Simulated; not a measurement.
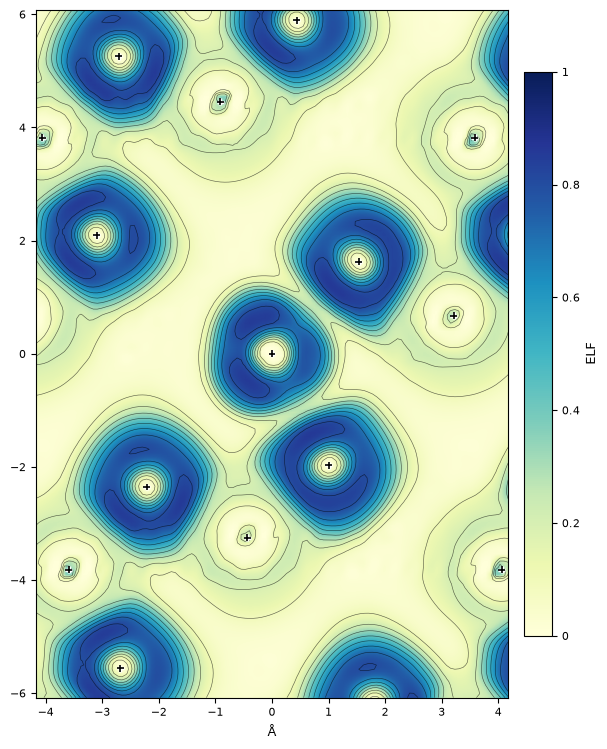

The electron localisation function on a plane through atoms (crosses mark nuclei in the plane).

Method: DFT PBE+U, scalar-relativistic, plane waves, PAW.

Candidates:
A. EuSi7O16 (cell charge −2, with a compensating background) (cell with a defect), a = 7.11 Å, b = 7.11 Å, c = 7.37 Å, α = 90.00°, β = 90.00°, γ = 90.00°. Hubbard U of 6 eV on Eu f only; spin-polarised.
B. EuGa17N18 (cell with a defect), a = 7.65 Å, b = 7.65 Å, c = 7.65 Å, α = 78.22°, β = 78.22°, γ = 78.22°. Hubbard U of 6 eV on Eu f only; spin-polarised.

Which candidate gave the map?

Candidate B: EuGa17N18 on the (011̄) plane of the calculation cell, which holds Eu, Ga and N. Ga–N (1.93 Å): the ELF peaks at about 0.85 in the valence shell of N, 0.7 Å from its nucleus, and is about 0.45 at the midpoint. Eu–N (2.24 Å): the ELF peaks at about 0.85 in the valence shell of N, 0.6 Å from its nucleus, and drops to about 0.25 between the two atoms: no localised pair shows between them.

Timing: of two timed runs behind this (PBE+U relaxation; inputs of 24 to 36 atoms), the shorter needed 21 s of wall time and the longer 70 s, on 8 threads of Arm Neoverse V1. The hosts were shared with other jobs. The program was a development build.
